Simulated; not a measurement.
```
Ba Nb Zn O
1.0
     5.78837    0.00000    0.00000
    -2.89419    5.01288    0.00000
     0.00000    0.00000    7.11035
Ba Nb Zn O
3 2 1 9
Direct
  0.66667 0.33333 0.33511
  0.33333 0.66667 0.66489
  0.00000 0.00000 0.00000
  0.33333 0.66667 0.17736
  0.66667 0.33333 0.82264
  0.00000 0.00000 0.50000
  0.82777 0.17223 0.67577
  0.82777 0.65555 0.67577
  0.34445 0.17223 0.67577
  0.65555 0.82777 0.32423
  0.17223 0.34445 0.32423
  0.17223 0.82777 0.32423
  0.50000 0.00000 0.00000
  0.00000 0.50000 0.00000
  0.50000 0.50000 0.00000
```

Space group P-3m1; a structure from a database of computed crystals, not necessarily the ambient phase; started from the database structure prototype, which need not be the ambient phase; computed pressure about 3 GPa in this cell.

Level of theory: DFT, PBE with spin-orbit coupling, plane waves, PAW.

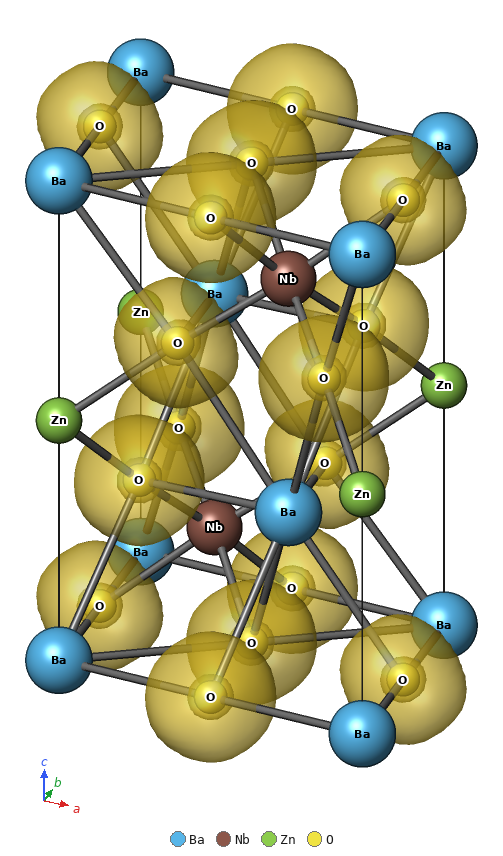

Ba₃Nb₂ZnO₉. Isosurface of the ELF at 0.65 (yellow), seen slightly off an axis. Only the valence region is drawn (cores and ρ < 0.01 e/Å³ removed). Sticks mark near contacts.

Describe the localisation domains.

The ELF exceeds this value in nine regions wrapped around O (the valence shell of each), counted in one cell of 15 atoms. Any copies at cell faces, edges or corners count once.

Values along the shortest contacts:
Nb–O (1.92 Å): the ELF peaks at about 0.80 in the valence shell of O, 0.6 Å from its nucleus, and drops to about 0.25 between the two atoms (no shared electron pair shows on this line). Zn–O (2.13 Å): the ELF peaks at about 0.85 in the valence shell of O, 0.6 Å from its nucleus, and is about 0.15 at the midpoint; no localised pair shows between them.

Cost: the run behind this (15 atoms in its input) needed 44 s of wall time on one NVIDIA H100 GPU, with 2 threads of AMD EPYC 7R13 (Zen 3). The host was shared, and the program was a development build.
